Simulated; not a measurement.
GaAs

```
CELL_PARAMETERS angstrom
0.00000 0.00000 -3.13265
4.39075 0.00000 0.00000
0.00000 -5.27114 0.00000
ATOMIC_POSITIONS crystal
As 0.50000 0.00000 0.00000
As 0.00000 0.50000 0.50000
Ga 0.49982 0.00000 0.50000
Ga 0.99982 0.50000 0.00000
```

Space group Immm; a structure from a database of computed crystals, not necessarily the ambient phase.

Method: Kohn-Sham DFT of a periodic cell, HSEsol, built-in PAW.

What can the converged valence pseudo-density and electron localisation function tell about the bonding?

Answer. Ga–As (2.64 Å): ρ at the midpoint is about 0.35 e/Å³; the ELF peaks at about 0.70 between the atoms.

Metal or insulator at this level of theory?

Answer. It has no gap at the Fermi level in this calculation.

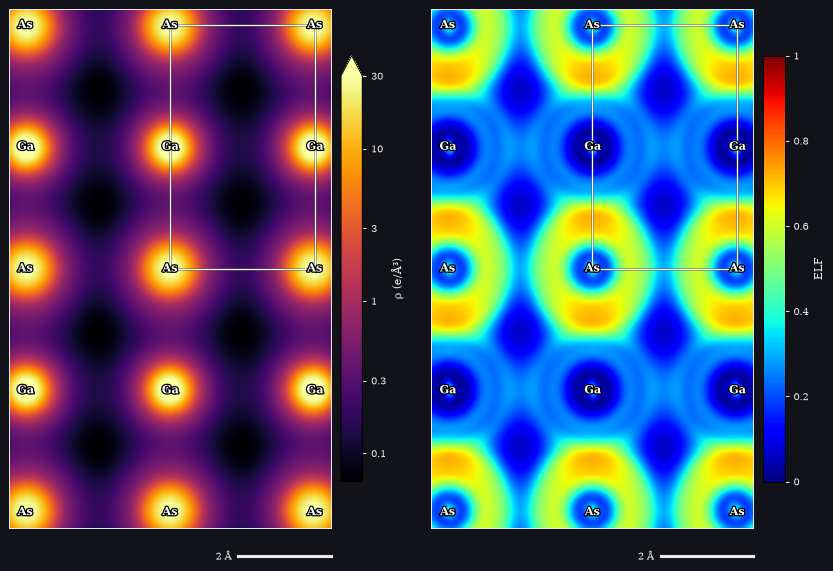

Computed valence pseudo-density and electron localisation function on the (010) plane of the conventional cell, in this order. 

The density is the valence pseudo-density of a PAW calculation; it isn't the true density close to the nuclei.

Run time: the HSEsol cell relaxation behind this (2 atoms in its input) took 1.9 min on one NVIDIA H100 GPU, with 2 threads of AMD EPYC 7R13 (Zen 3). The host was shared with other jobs. The program was a development build.
